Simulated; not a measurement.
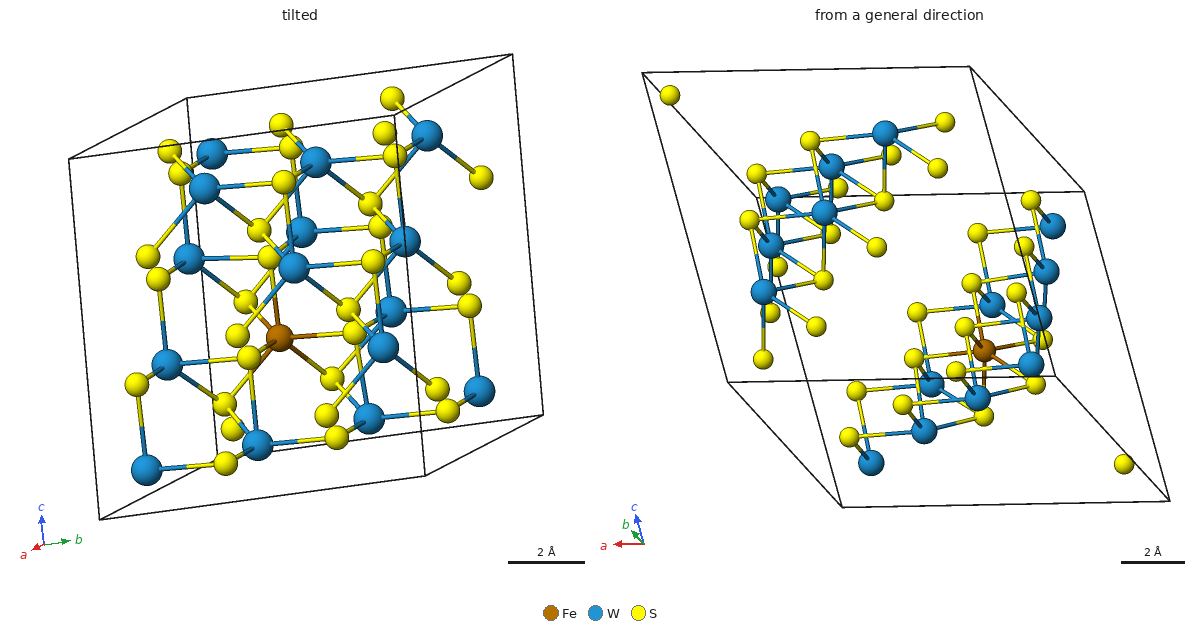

This ball-and-stick model is shown slightly off an axis and from a general direction. The edges of the supercell are marked. The host is WS$_{2}$, in a cell of 48 sites, and the cell carries a charge of -1.

Question: Spot the defect.

Answer: Iron on a tungsten site (a substitutional impurity). It is bonded to six S in a trigonal prismatic arrangement at about 2.3 to 2.4 Å. Some metal-metal contacts may not be counted.

Theory: DFT PBE, scalar-relativistic, plane waves, PAW. Numerical settings: a 420 eV plane-wave basis, k-point mesh 2×2×2, Gaussian smearing of 0.01 eV, collinear spins.

Question: Does the defect carry a magnetic moment?

Answer: Yes, a net moment of 3.0 μB per cell in this solution.

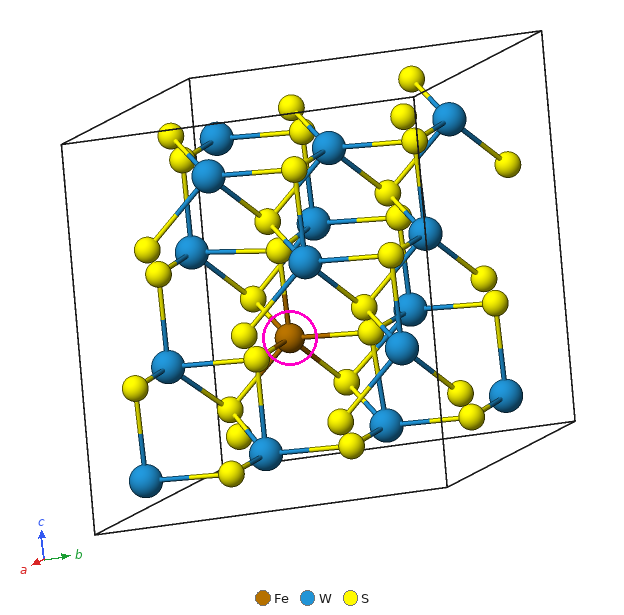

The same cell with a ring at the defect's site.

The atoms were relaxed in the host's cell with the program, DFT PBE, scalar-relativistic, plane waves, PAW.

Timing: the PBE relaxation behind this (48 atoms in its input) took 73 s of wall time on 4 threads of Intel Xeon 6975P-C (Granite Rapids), with a peak memory of 4.9 GiB. The machine was shared, so the time is rough. The program was a development build.
